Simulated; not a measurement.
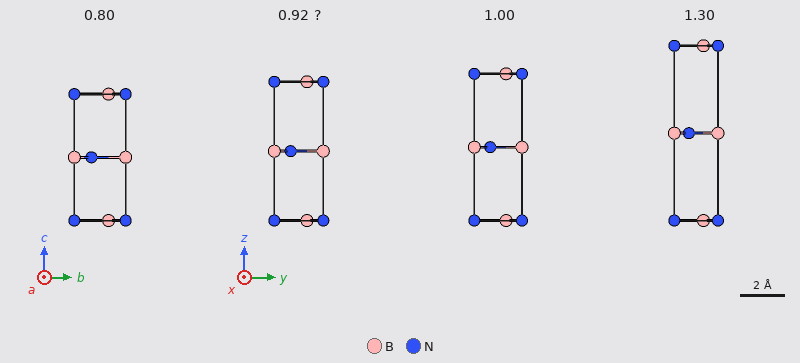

A crystal of BN (P-6m2): the ratio of the cell's length along z to its lengths across, counted as 1 for the reference, is changed at fixed volume (a c/a path), with the atoms kept at their fractional coordinates. x, y and z are the Cartesian axes of the input. The picture is a ball-and-stick view of the cell of the calculation, repeated 1 × 1 × 1 with one cell outlined, seen along the a axis.

All numbers below come from DFT PBEsol, scalar-relativistic, plane waves, PAW. Settings: plane-wave cutoff 420 eV; k-point mesh 12 × 12 × 4; occupations gaussian; smearing width 0.05 eV; no spin polarisation. Energies (free energies at the smearing named) are counted from the cell as listed in its source, which wasn't relaxed.

```csv
axial ratio over its reference value,ΔE (meV/atom)
0.80,340
0.85,190
0.92,?
0.96,16
1.00,0
1.05,11
1.10,54
1.20,228
1.30,504
```

### Fill in the missing row.

A straight line between the two neighbours gives 79 meV/atom. A cubic through the four nearest rows (0.80, 0.85, 0.96, 1.00) gives, with Lagrange weights, (−0.1400)(340) + (0.4655)(190) + (0.9545)(16) + (−0.2800)(0) = 56 meV/atom. The calculation gives 56 meV/atom, so the cubic is right to the digits shown and the straight line 23 meV/atom too high, as the curve bends upwards here.

The whole profile:

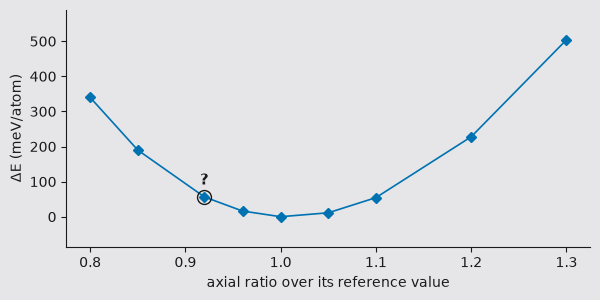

Timing: 9 of the runs behind this (PBEsol single point; inputs of 4 atoms) took 2.5 to 3 s of wall time each (median 2.8 s), on one thread (processor not recorded). Launch command: `dft run input.yaml --threads 1 --pin off --max-ram 1228MiB --backend cpu --events-out ev --progress --plain --runs-dir out`. The program was a development build.
